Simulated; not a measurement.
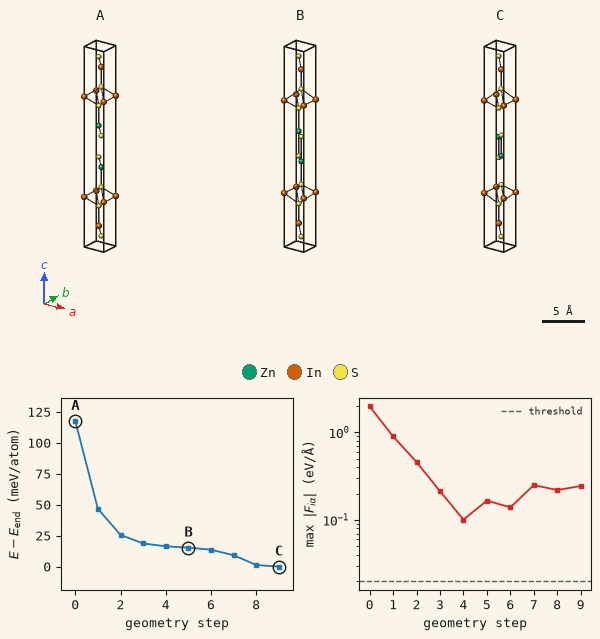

Frames of a relaxation of a crystal of ZnIn$_{2}$S$_{4}$ (set up in P-3m1), marked on the history of the run. The picture is a ball-and-stick view of the cell of the calculation, seen slightly off an axis.

Theory: DFT, PBE, plane-wave PAW, default files, scalar-relativistic.

Input
```yaml
crystal:
  lattice:
    - [3.8500009506, 0.0, 0.0]
    - [-1.9250004753, 3.3341986279, 0.0]
    - [0.0, 0.0, 24.68]
  atoms:
    - { symbol: Zn, position: [0.3333333333, 0.6666666667, 0.594] }
    - { symbol: Zn, position: [0.6666666667, 0.3333333333, 0.406] }
    - { symbol: In, position: [0.0, 0.0, 0.25] }
    - { symbol: In, position: [0.0, 0.0, 0.75] }
    - { symbol: In, position: [0.3333333333, 0.6666666667, 0.0941] }
    - { symbol: In, position: [0.6666666667, 0.3333333333, 0.9059] }
    - { symbol: S, position: [0.3333333333, 0.6666666667, 0.1938] }
    - { symbol: S, position: [0.6666666667, 0.3333333333, 0.8062] }
    - { symbol: S, position: [0.3333333333, 0.6666666667, 0.9375] }
    - { symbol: S, position: [0.6666666667, 0.3333333333, 0.0625] }
    - { symbol: S, position: [0.3333333333, 0.6666666667, 0.6935] }
    - { symbol: S, position: [0.6666666667, 0.3333333333, 0.3065] }
    - { symbol: S, position: [0.3333333333, 0.6666666667, 0.4375] }
    - { symbol: S, position: [0.6666666667, 0.3333333333, 0.5625] }
kpoints:
  mp_grid: { grid: [10, 10, 2] }
scf:
  occupations: { method: fermi_dirac, width: 0.05 }
hamiltonian:
  xc: pbe
  pseudopotentials: { kind: paw }
output:
  forces: true
  stress: true
  populations: true
  efg:
    quadrupole_moments_barn: { Zn: 0.122, In: 0.772, S: -0.0694 }
    contact_densities: true
relax:
  f_tol: 0.02
  max_steps: 60
```

Run as
```bash
dft run input.yaml --threads 1 --pin off --max-ram 2560MiB --backend cpu --events-out ev --progress --plain --runs-dir out
```

Describe the path.

Answer. The run was cut off at its time limit before it had confirmed the relaxation, so the last structure need not be the relaxed one. The energy falls by 118 meV per atom in 9 geometry steps. Largest force component: 2 eV/Å at the start, 0.24 eV/Å at the end. The largest moves, 1.38 Å, are those of Zn1 and Zn2. Zn2 goes along +c. By element the largest moves are Zn 1.38 Å, In 0.47 Å, S 0.30 Å. The cell doesn't change. Some distances before and after: Zn1–S13 3.862 → 2.545 Å, Zn1–S11 2.456 → 3.539 Å, In5–S10 2.356 → 2.512 Å, In3–S7 2.620 → 2.747 Å. New bonds form: Zn1–S13 (3.86 → 2.55 Å), Zn2–S14 (3.86 → 2.55 Å). Bonds break: Zn1–S11 (2.46 → 3.54 Å), Zn2–S12 (2.46 → 3.54 Å). Among the angles between lasting bonds that change: In5–S10–In5 109.6° → 100.1°, S9–In6–S9 109.6° → 100.1°, S8–In6–S9 109.3° → 117.8°. The space group stays P-3m1 (No. 164). From step 0 to 5: Zn atoms move most (0.71 Å), energy −102 meV per atom. From step 5 to 9: Zn atoms move most (0.67 Å), energy −15.4 meV per atom.

| step | E − E(0), meV/atom | largest force component, eV/Å |
| --- | --- | --- |
| 0 | 0.00 | 1.9720 |
| 1 | -70.95 | 0.8972 |
| 2 | -92.04 | 0.4573 |
| 3 | -98.91 | 0.2127 |
| 4 | -101.25 | 0.1009 |
| 5 | -102.31 | 0.1665 |
| 6 | -103.97 | 0.1392 |
| 7 | -108.45 | 0.2500 |
| 8 | -116.34 | 0.2195 |
| 9 | -117.70 | 0.2442 |

Time and hardware: a run of the calculation behind this (14 atoms in its input) was stopped at its time limit after 5.1 min of wall time on one thread of Arm Neoverse V2. The host was shared, and the program was a development build.
